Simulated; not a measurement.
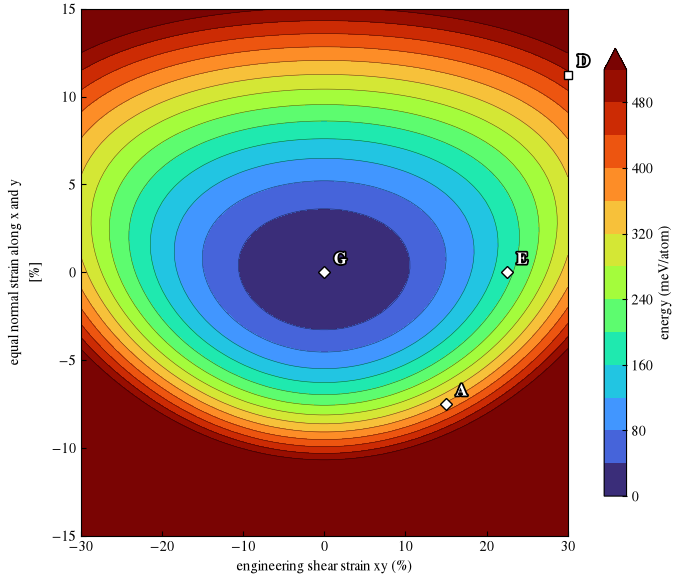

Al2O3 (Cmc2_1, No. 36; 10 atoms in the cell). 
- The energy is mapped over two homogeneous strains (x along [1 0 0], y along [0 1 0], z along [0 0 1] of the conventional cell).
- First axis: engineering shear strain xy. Second axis: equal normal strain along x and y.
- Nothing is relaxed (fractional coordinates fixed).
- Grid: 9 × 9 points; 45 points were computed and 36 follow by symmetry.
- Points are written as (first, second).
- Energies: meV/atom, counted from the lowest grid point.
- Method: DFT PBE, scalar-relativistic, plane waves, PAW. Settings: cutoff 520 eV, k-mesh 6×6×6, gaussian smearing 0.05 eV, no spin polarisation.

In the figure: filled contours, one colour for all values above the top of the scale, lettered points. Between grid points the surface is interpolated.

Question: Is G the lowest point of the computed grid?

Answer: Yes. G, at (0.0 %, 0.00 %), has the lowest energy of the grid.

Question: What kind of point is each of A, E, G: minimum, saddle, maximum or slope?

Answer: A: on a slope; E: on a slope; G: minimum. (In these two coordinates alone; a stationary point may lie a little off the grid point.)

Question: Which space group has the cell at each letter?

Answer: A: P2_1; D: P2_1; E: P2_1; G: Cmc2_1.

PAW datasets: the set soft_1.

Run time: the run behind this (10 atoms in its input) needed 5.7 min (wall time) on 4 threads of Intel Xeon Gold 6455B (Sapphire Rapids). The command was `dft run input.yaml --threads 4 --pin off --max-ram 8192MiB --backend cpu --events-out ev --progress --plain --runs-dir out`. The host was shared, so the time is rough. The program was a development build.
